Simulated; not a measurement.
ZnAs2

Input file:

```
crystal:
  lattice:
    - [9.3882027996, 0.0, -0.0243338203]
    - [0.0, 7.7851053961, 0.0]
    - [-1.7427140854, 0.0, 7.9412248963]
  atoms:
    - { symbol: Zn, position: [0.3886108018, 0.1004137045, 0.2231617685] }
    - { symbol: Zn, position: [0.6113891982, 0.6004137045, 0.2768382315] }
    - { symbol: Zn, position: [0.6113891982, 0.8995862955, 0.7768382315] }
    - { symbol: Zn, position: [0.3886108018, 0.3995862955, 0.7231617685] }
    - { symbol: Zn, position: [0.0805460475, 0.7490400302, 0.3944146863] }
    - { symbol: Zn, position: [0.9194539525, 0.2490400302, 0.1055853137] }
    - { symbol: Zn, position: [0.9194539525, 0.2509599698, 0.6055853137] }
    - { symbol: Zn, position: [0.0805460475, 0.7509599698, 0.8944146863] }
    - { symbol: As, position: [0.2432962292, 0.4917755081, 0.4364580602] }
    - { symbol: As, position: [0.7567037708, 0.9917755081, 0.0635419398] }
    - { symbol: As, position: [0.7567037708, 0.5082244919, 0.5635419398] }
    - { symbol: As, position: [0.2432962292, 0.0082244919, 0.9364580602] }
    - { symbol: As, position: [0.3849849945, 0.4241074986, 0.2196264883] }
    - { symbol: As, position: [0.6150150055, 0.9241074986, 0.2803735117] }
    - { symbol: As, position: [0.6150150055, 0.5758925014, 0.7803735117] }
    - { symbol: As, position: [0.3849849945, 0.0758925014, 0.7196264883] }
    - { symbol: As, position: [0.0673483373, 0.2553685851, 0.3924136867] }
    - { symbol: As, position: [0.9326516627, 0.7553685851, 0.1075863133] }
    - { symbol: As, position: [0.9326516627, 0.7446314149, 0.6075863133] }
    - { symbol: As, position: [0.0673483373, 0.2446314149, 0.8924136867] }
    - { symbol: As, position: [0.2379260295, 0.0123067766, 0.4330369146] }
    - { symbol: As, position: [0.7620739705, 0.5123067766, 0.0669630854] }
    - { symbol: As, position: [0.7620739705, 0.9876932234, 0.5669630854] }
    - { symbol: As, position: [0.2379260295, 0.4876932234, 0.9330369146] }
basis:
  ecutwfc: 420
kpoints:
  mp_grid: { grid: [4, 6, 6] }
  band_path:
    path:
      - [0.0, 0.0, 0.0]
      - [0.0, 0.5, 0.0]
      - [0.0, 0.5, 0.5]
      - [0.0, 0.0, 0.5]
      - [0.0, 0.0, 0.0]
      - [-0.5, 0.0, 0.5]
      - [-0.5, 0.5, 0.5]
      - [0.0, 0.5, 0.0]
      - [-0.5, 0.5, 0.0]
      - [-0.5, 0.0, 0.0]
      - [0.0, 0.0, 0.0]
    npoints: 10
hamiltonian:
  xc: pbe
scf:
  occupations: { method: gaussian, width: 0.01 }
  n_extra_bands: 60
output:
  forces: true
  stress: true
  eigenvalues: true
  populations: true
  dos: { projected: true, de: 0.02, nscf_kmesh: { grid: [6, 9, 9] } }
  bader: false
  write_density: true
  write_potential: true
  elf: true
  volumetric_format: npy
```

Launched as:

```sh
dft run input.yaml --threads 8 --pin off --max-ram 22528MiB --backend cpu --events-out ev --progress --plain --runs-dir out
```

Below, planes, directions and counts refer to the conventional cell (a = 9.39 Å, b = 7.79 Å, c = 8.13 Å, α = 90.00°, β = 102.53°, γ = 90.00°).

Space group P2₁/c.

Level of theory: DFT PBE, scalar-relativistic, plane waves, PAW.

Core electrons are frozen (PAW), and the valence fields are smoothed inside the atomic spheres.

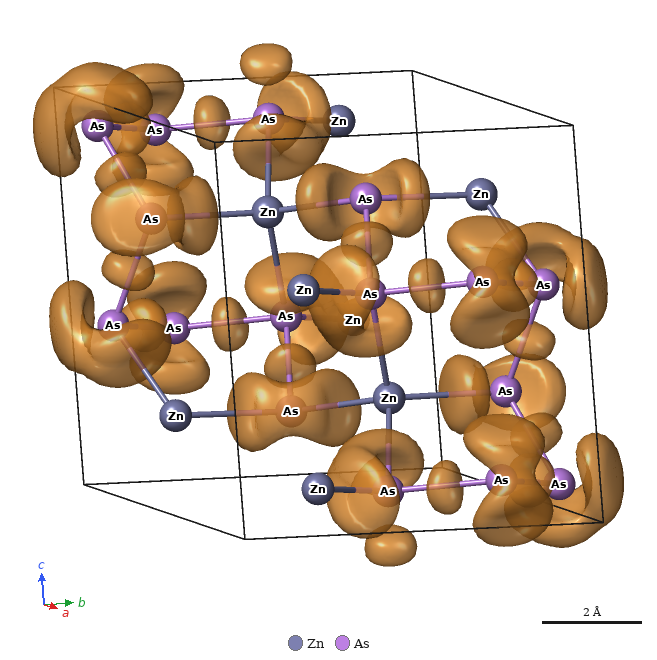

Figure 1. Isosurface of the electron localisation function at 0.65 (orange), seen slightly off an axis. Only the valence region is drawn (cores and ρ < 0.01 e/Å³ removed). Sticks mark near contacts.

**What do the ELF domains correspond to?**

The ELF exceeds this value in 16 regions between bonded As–As atoms (shared pairs) and 16 regions wrapped around As (the valence shell of each), counted in one cell of 24 atoms. Any copies at cell faces, edges or corners count once. Profiles from the grid: Zn–As (2.44 Å): the ELF peaks at about 0.80 between the atoms; a covalent bond. As–As (2.45 Å): the ELF peaks at about 0.75 between the atoms, as expected for a shared electron pair.

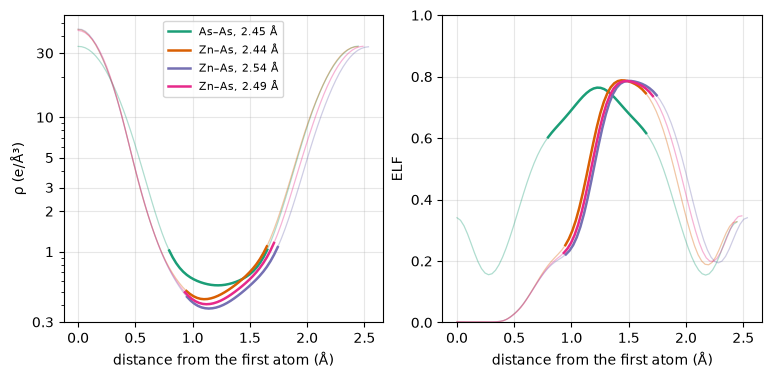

Figure 2. Valence charge density (pseudo) and electron localisation function along straight lines between neighbouring atoms. Thin, pale parts lie inside the atomic spheres.

**What kind of bonding do the profiles show?**

As–As (2.45 Å): ρ at the midpoint is about 0.56 e/Å³; the ELF peaks at about 0.75 between the atoms; a shared electron pair.
Zn–As (2.44 Å): ρ at the midpoint is about 0.47 e/Å³; the ELF peaks at about 0.80 between the atoms: a shared electron pair.
Zn–As (2.54 Å): ρ at the midpoint is about 0.4 e/Å³; the ELF peaks at about 0.80 between the atoms (a shared electron pair).
Zn–As (2.49 Å): the density is about 0.43 e/Å³ at the midpoint; the ELF peaks at about 0.80 between the atoms; a shared electron pair.

Cost: the PBE single point behind this (24 atoms in its input) took 10 min (wall time) on 8 threads of Intel Xeon at 2.5 GHz (Skylake/Cascade Lake), with a peak memory of 13 GiB. The host was shared, and the program was a development build.
